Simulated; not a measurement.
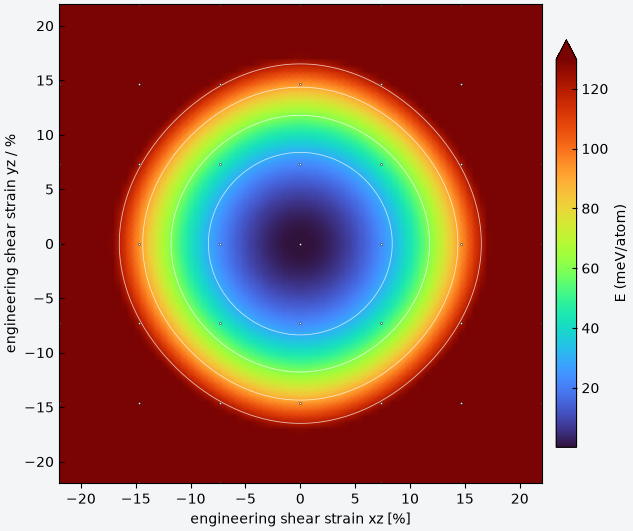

TaRu (Pm-3m, No. 221; 2 atoms in the cell). 
- The energy is mapped over two homogeneous strains (x, y and z along the cube axes).
- Coordinates scanned: (1) engineering shear strain xz; (2) engineering shear strain yz.
- Nothing is relaxed (symmetry fixes all fractional coordinates).
- The grid has 7 × 7 points; 10 points were computed and 39 follow by symmetry.
- Points are written as (first, second).
- Energies are in meV/atom, from the lowest grid point.
- Method: DFT PBEsol, scalar-relativistic, plane waves, PAW. Settings: cutoff 420 eV, k-mesh 14×14×14, gaussian smearing 0.15 eV, no spin polarisation.

In the figure: a smooth colour map with a few white contour lines, dots at the grid points, one colour for all values above the top of the scale. Between grid points the surface is interpolated.

### Where is the minimum, and how stiff is the crystal against these two strains (in GPa)?

The interpolated minimum is at 0.0 % and 0.0 %. Divided by the cell volume of 31.0 Å³, the second derivatives of the energy there are about 88 GPa along the first strain and 88 GPa along the second, with a cross term of about 0 GPa (clamped ions). Round the minimum the contours are nearly round: the two directions are equally stiff and uncoupled.

The run behind this (2 atoms in its input) needed 6.6 min of wall time on one thread of Arm Neoverse N1. The command was `dft run input.yaml --threads 1 --pin off --max-ram 2048MiB --backend cpu --events-out ev --progress --plain --runs-dir out`. The host was shared, so the time is rough. The program was a development build.
